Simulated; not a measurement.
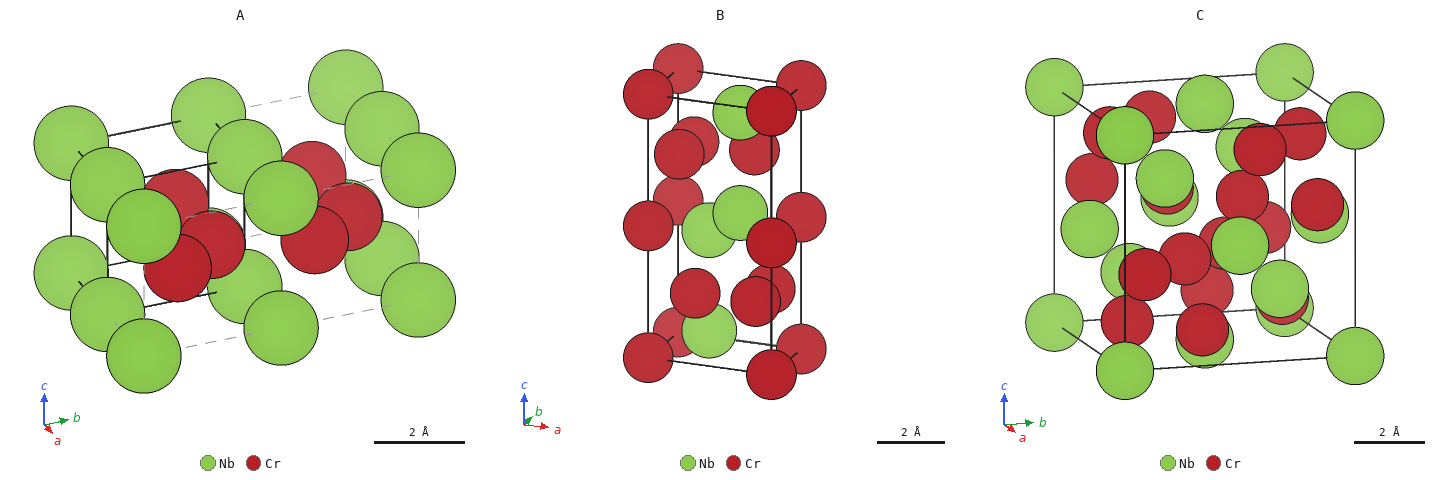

Three structures of NbCr2, each relaxed to rest (conventional cells in solid outline, small ones repeated, each panel with its own scale). Method: DFT PBE, scalar-relativistic, plane waves, PAW, without spin polarisation (spin-restricted runs, not always the ground states).

What are the structures shown?

Answer. A: AlB₂ type, P6/mmm; B: 12 atoms a cell on a primitive hexagonal lattice, P6_3/mmc; C: cubic Laves phase (C15, MgCu₂ type), Fd-3m.

Which of these is lowest in energy, and how far above it do the others lie?

Answer. C, then B (+15 meV/atom) and A (+594 meV/atom), energies at zero smearing.

Collect the results in a table.

Answer.
| panel | structure | E − E(lowest) (meV/atom) | volume (Å³/atom) | gap (eV) |
| --- | --- | --- | --- | --- |
| C | Fd-3m | 0 | 14.0 | metal |
| B | P6_3/mmc | 15 | 14.0 | metal |
| A | P6/mmm | 594 | 14.4 | metal |

Some of these may be structure types tried for this composition rather than known phases, and the most stable form need not be among them. Gaps are taken on the k-mesh, the band path or extra points of each run.

Cost: 3 timed runs behind this (PBE cell relaxation; inputs of 3 to 12 atoms) took 26 s to 2.3 min of wall time each, on 1 to 2 threads of various AMD EPYC, Arm Neoverse and Intel Xeon processors. The hosts were shared, so the times are rough. The program was a development build.
